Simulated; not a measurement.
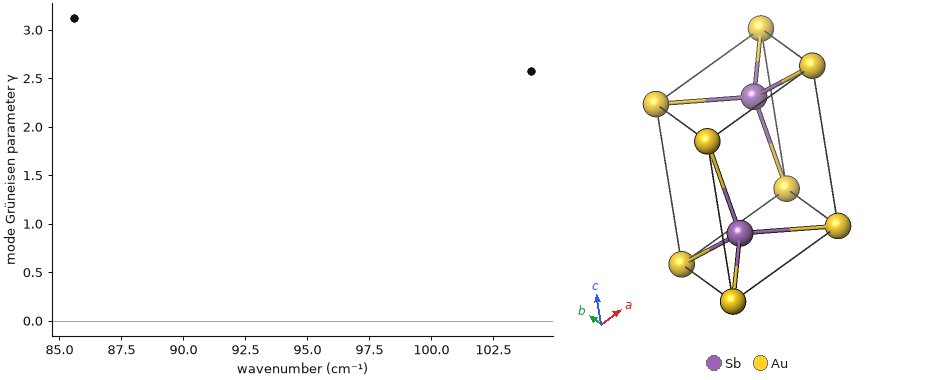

The figure shows the mode Grüneisen parameters against frequency for Sb₂Au, space group Fm-3m (No. 225). The cell is drawn beside the plot.

The given structure:
```xyz
3
Lattice="0.0000 3.3872 3.3872 3.3872 0.0000 3.3872 3.3872 3.3872 0.0000" Properties=species:S:1:pos:R:3 pbc="T T T"
Sb    1.6936    1.6936    1.6936
Sb    5.0808    5.0808    5.0808
Au    0.0000    0.0000    0.0000
```

Computed with an electronic-structure code: mode Grüneisen parameters, minus d ln(frequency) over d ln(volume), from cells at 0.98 and 1.02 times the rest volume with shape and atoms relaxed, modes matched by rank; plane waves with PAW datasets, Γ-centred k mesh. Level: PBEsol, no spin polarisation.

- wave cutoff: 420 eV
- k mesh: 12×12×12
- occupations: Fermi–Dirac
- smearing width: 0.15 eV
- phonon method: linear response
- q mesh: 1×1×1

**What range do the mode Grüneisen parameters cover, and does any mode soften under pressure?**

They run from 2.58 to 3.12; none is negative, so every mode shown stiffens under compression.

Caveats: metal sensitive to the k mesh.

The computed values:

```csv
at,frequency (cm⁻¹),γ
(0 0 0),85.6,3.12
(0 0 0),85.6,3.12
(0 0 0),85.6,3.12
(0 0 0),104.0,2.58
(0 0 0),104.0,2.58
(0 0 0),104.0,2.58
```

Wall-clock times: PBEsol single point (2 runs, 3 atoms), 8.2 to 9 s each; PBEsol cell relaxation (3 atoms), 32 s; PBEsol phonon run (3 runs), 1.7 to 2.1 min each. They ran on one thread of Arm Neoverse V2. This isn't a like-for-like benchmark. The hosts were shared with other jobs. The program was a development build.
